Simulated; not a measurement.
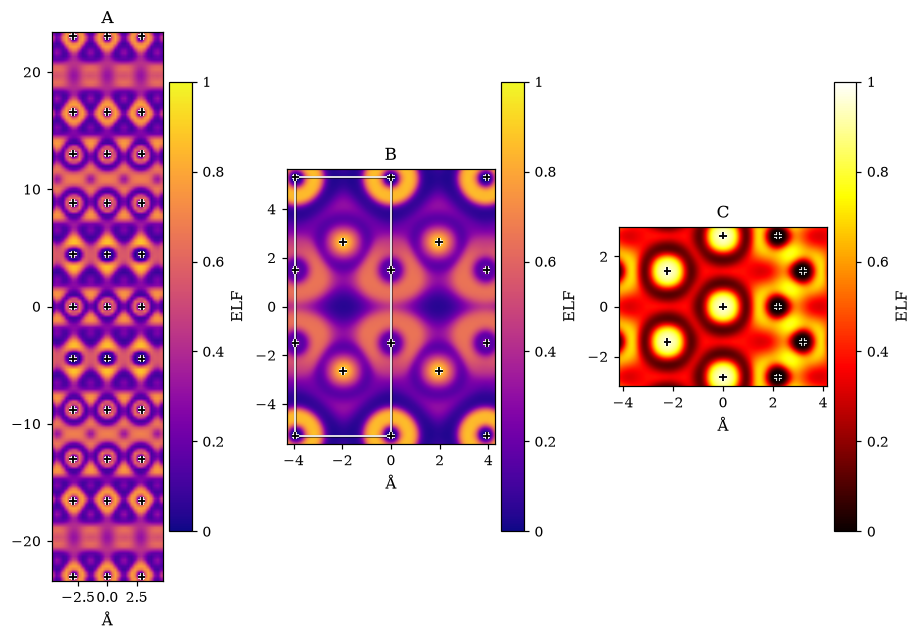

The ELF of 3 systems, each on a plane through atoms (crosses mark nuclei in the plane).

Level of theory: DFT PBEsol, scalar-relativistic, plane waves, PAW.

System 1: Ti5Al2C3, the (010) plane of the conventional cell. Space group R-3m; a structure from a database of computed crystals, not necessarily the ambient phase; computed pressure about 25 GPa in this cell; computed without spin polarisation.

System 2: SrFe2As2, the (010) plane of the conventional cell. Space group I4/mmm; changed on purpose from its base cell (volume × 0.94, shape and atoms relaxed); computed pressure about 5 GPa in this cell; computed without spin polarisation.

```yaml
crystal:
  lattice:
    - [3.92142, 0.00000, 0.00000]
    - [0.00000, 3.92142, 0.00000]
    - [0.00000, 0.00000, 10.59073]
  atoms:
    - { symbol: Sr, position: [0.00000, 0.00000, 0.00000] }
    - { symbol: Sr, position: [0.50000, 0.50000, 0.50000] }
    - { symbol: Fe, position: [0.50000, 0.00000, 0.25000] }
    - { symbol: Fe, position: [0.00000, 0.50000, 0.75000] }
    - { symbol: Fe, position: [0.00000, 0.50000, 0.25000] }
    - { symbol: Fe, position: [0.50000, 0.00000, 0.75000] }
    - { symbol: As, position: [0.00000, 0.00000, 0.35822] }
    - { symbol: As, position: [0.50000, 0.50000, 0.85822] }
    - { symbol: As, position: [0.00000, 0.00000, 0.64178] }
    - { symbol: As, position: [0.50000, 0.50000, 0.14178] }
```

System 3: CrB, the (100) plane of the conventional cell. Space group Cmcm; changed on purpose from its base cell (equal strain along all axes, cell held, atoms relaxed: -2.0 %); computed pressure about 22 GPa in this cell; computed without spin polarisation.

### Match each panel to its system.

Panel A is system 1, Ti5Al2C3: the plane holds Ti, Al and C. Panel B is system 2, SrFe2As2: the plane holds Sr, Fe and As. Fe–As (2.27 Å): the ELF is about 0.40 at the midpoint. Panel C is system 3, CrB: the plane holds Cr and B. B–B (1.74 Å): the ELF peaks at about 0.80 between the atoms.

Cost: 3 timed runs behind this (inputs of 5 to 10 atoms) took 2.4 to 4.9 min of wall time each, on 1 to 2 threads of Arm Neoverse V1 or Arm Neoverse V2. Of these: PBEsol relaxation (8 atoms), 2.4 min on one thread; PBEsol fixed-volume relaxation (5 atoms), 3 min on one thread. Launch command of the longest: `dft run input.yaml --threads 2 --pin off --max-ram 5120MiB --backend cpu --events-out ev --progress --plain --runs-dir out`. This isn't a like-for-like benchmark. The hosts were shared with other jobs. The program was a development build.
